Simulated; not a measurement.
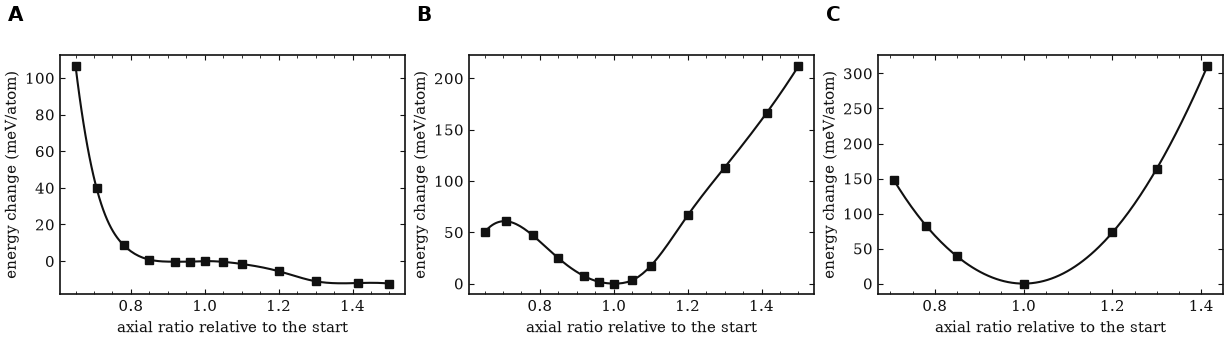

Each panel shows the energy change against relative axial ratio for one of these solids: In, Im-3m (No. 229), 26.7 Å³/atom, path tetragonal; Zn, Fm-3m (No. 225), 15.2 Å³/atom, path tetragonal; ZnS, F-43m (No. 216), 19.8 Å³/atom, path tetragonal.

Computed with an electronic-structure code: deformation of a crystal at fixed volume, lengths along the axis scaled against those across it, fractional coordinates fixed, by plane-wave density functional theory with PAW datasets, free energies less that of the undisturbed cell, pressure positive in compression; scalar-relativistic. Level: PBEsol, no spin polarisation.

Which panel belongs to which solid?

A is In (energy change from −12 meV/atom to 106 meV/atom); B is Zn (energy change from 0 meV/atom to 212 meV/atom); C is ZnS (energy change from 0 meV/atom to 311 meV/atom).

For In, limits of the calculation: reference crystal is not relaxed.

For Zn, limits of the calculation: reference crystal is not relaxed.

For ZnS, limits of the calculation: reference crystal is not relaxed.

Time and hardware: 31 of the runs behind this (PBEsol single point) took 2.3 to 8.5 s of wall time each (median 6.8 s), on one thread (processor not recorded). The program was a development build.
